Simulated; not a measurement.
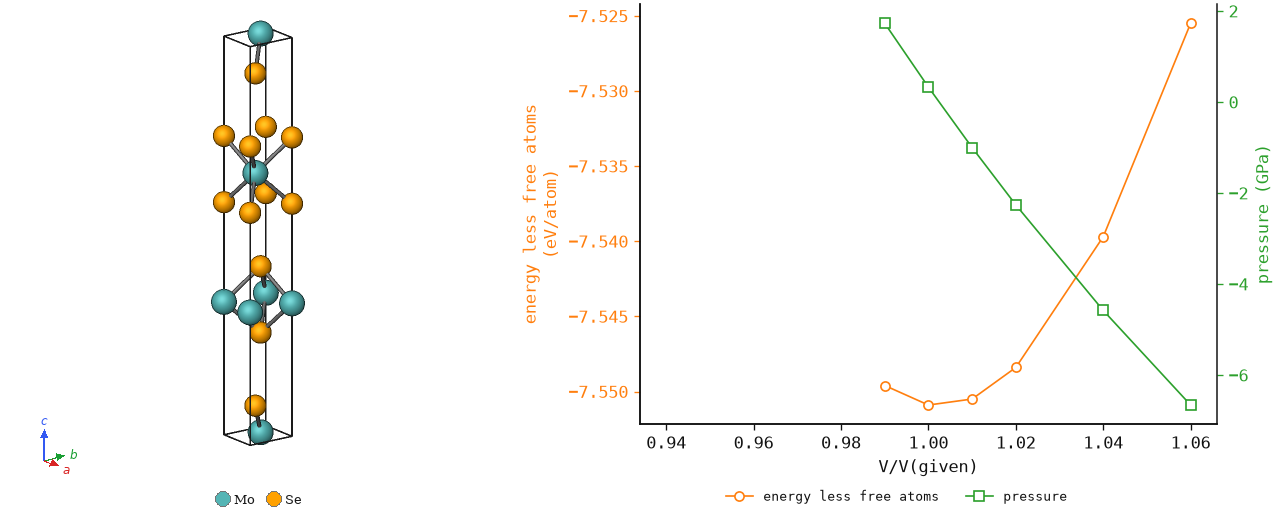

The figure shows the energy less free atoms and pressure against V/V(given) for MoSe₂, space group R3m (No. 160). The conventional cell is drawn beside the plot.

Starting cell:
```
Mo Se
1.0
     1.64600    0.95032    6.46400
    -1.64600    0.95032    6.46400
     0.00000   -1.90064    6.46400
Mo Se
1 2
Cartesian
  0.0000 0.0000 12.9286
  0.0000 0.0000 4.8551
  0.0000 0.0000 8.0806
```

Calculation: periodic Kohn-Sham DFT of a crystal at fixed atoms, scaled to the stated factor times the given cell; pressure positive in compression, energy less spherical unpolarised free atoms. Level: LDA.

```csv
setting,value
method,all-electron LAPW
relativity,scalar
k mesh,13×13×13
occupations,Fermi–Dirac
smearing width,0.08 eV
basis error target,1 (meV/atom)
nucleus,Gaussian
```

V(given) is 20.22 Å³/atom.

The points at V/V(given) 0.94, 0.96 and 0.98 are left out of the plot. What values does the calculation give there?

```csv
V/V(given),energy less free atoms (eV/atom),pressure (GPa)
0.94,-7.5138,10.0
0.96,-7.5345,6.4
0.98,-7.5465,3.2
```

Caveats: the atomic fractions, and in a volume scan the shape, are frozen while scaling, which makes layered, chain and framework solids too stiff.

Timing: 9 timed runs behind this (inputs of 3 atoms) took 3.7 to 4.1 min of wall time each (median 3.9 min), on one thread of Intel Xeon Platinum 8488C (Sapphire Rapids). Launch command: `dft run input.yaml --threads 1 --pin off --max-ram 6144MiB --backend cpu --events-out ev --progress --plain --runs-dir out`. The hosts were shared with other jobs. The program was a development build.
